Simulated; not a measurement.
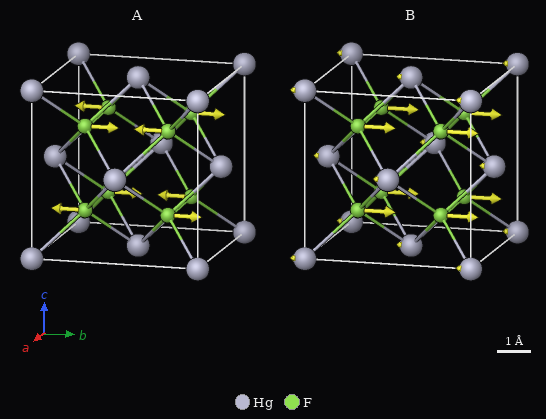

Modes of a crystal of HgF2 relaxed at 25 GPa, space group Fm-3m (No. 225), at the zone centre (one member of each degenerate set). Displacements are drawn as yellow arrows; their common scale and sign are arbitrary. A ball-and-stick model of the conventional cell (4 times the calculation's cell), seen slightly off an axis. Lengths and directions refer to the drawn axes.

These are results of DFT PBEsol, scalar-relativistic, plane waves, PAW, not measurements.

Frequencies are those without the non-analytic (LO–TO) term.

**Give the symmetry species and the selection rules of each.**

A is T₂g, Raman-active by symmetry (324 cm⁻¹). B is T₁u, infrared-active by symmetry (290 cm⁻¹). The crystal has a centre of inversion, so no mode is both.

The PBEsol phonon run behind this needed 69 s (wall time) on one thread of Intel Xeon 6975P-C (Granite Rapids). The host was shared, so the time is rough. The program was a development build.
